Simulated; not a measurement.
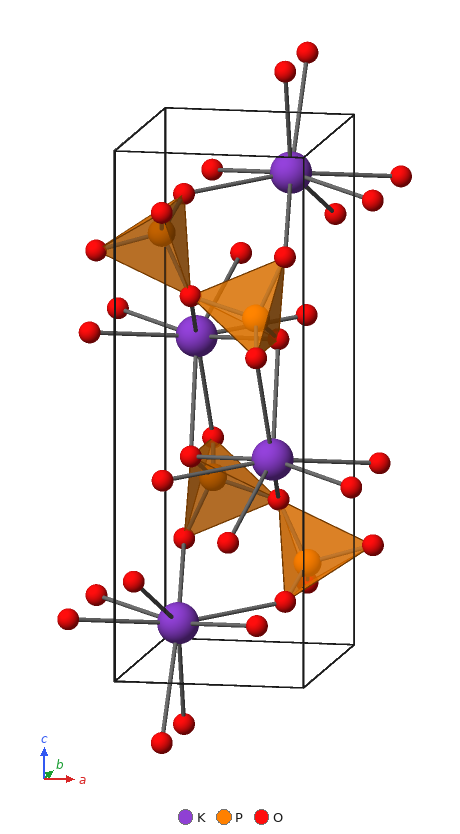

Polyhedral drawing of the structure, looking slightly off an axis. The conventional unit cell is drawn as a box. A few atoms beyond the faces are included.

The composition is KPO₃.

Describe the environment of the K atoms.

Eight O.

What is P bonded to?

Each P has four O in a distorted tetrahedral arrangement.

Is the bonded network molecular, chain-like, layered or three-dimensional?

With all bonds counted the structure is a three-dimensional framework. Leaving out the bonds to K, what remains is PO3 chains along [100].

It goes back to a structure listed in the Materials Project. Earlier steps of the study may have refined or changed the cell and positions. It was the input of a calculation with the program.

The run behind this (20 atoms in its input) needed 62 s of wall time on one thread of Intel Xeon 6975P-C (Granite Rapids). The host was shared, so the time is rough. The program was a development build.
